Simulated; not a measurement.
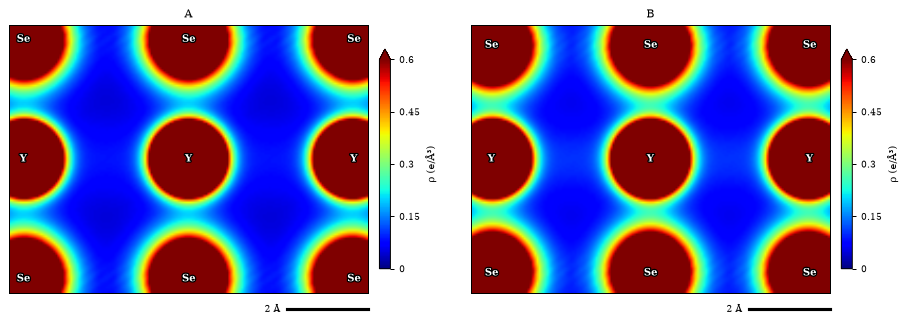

YSe. The valence pseudo-density of two cells that differ in size and shape, on the (011̄) plane of each (indices in the axes of the calculation cell), at one length scale and on one colour scale: A has 24.3 Å³ an atom and B 21.5.

Space group I4/mmm; computed without spin polarisation.

All numbers below come from DFT PBEsol, scalar-relativistic, plane waves, PAW.

The density is the valence pseudo-density of a PAW calculation; it isn't the true density close to the nuclei.

The larger cell:

```cif
data_structure
_symmetry_space_group_name_H-M 'P 1'
_symmetry_Int_Tables_number 1
_cell_length_a 4.0671
_cell_length_b 4.0671
_cell_length_c 4.1675
_cell_angle_alpha 59.180
_cell_angle_beta 59.180
_cell_angle_gamma 61.640
_cell_volume 48.69
loop_
_atom_site_label
_atom_site_type_symbol
_atom_site_fract_x
_atom_site_fract_y
_atom_site_fract_z
_atom_site_occupancy
Y1 Y 0.00000 0.00000 0.00000 1
Se1 Se 0.50000 0.50000 0.50000 1
```

The smaller cell: a = 3.914 Å, b = 3.914 Å, c = 3.964 Å, α = 59.57°, β = 59.57°, γ = 60.86°.

Q: What does the compression do to the bonding and the properties?

A: From the larger cell to the smaller, one Y–Se contact goes from 2.95 to 2.80 Å, and the density at its midpoint from 0.21 to 0.27 e/Å³; the pressure goes from −3.7 to 7 GPa.

Cost: of two timed runs behind this (PBEsol single point; inputs of 2 atoms), the shorter took 11 s of wall time and the longer 13 s, on one thread of Arm Neoverse V1. Launch command: `dft run input.yaml --threads 1 --pin off --max-ram 2560MiB --backend cpu --events-out ev --progress --plain --runs-dir out`. The hosts were shared with other jobs. The program was a development build.
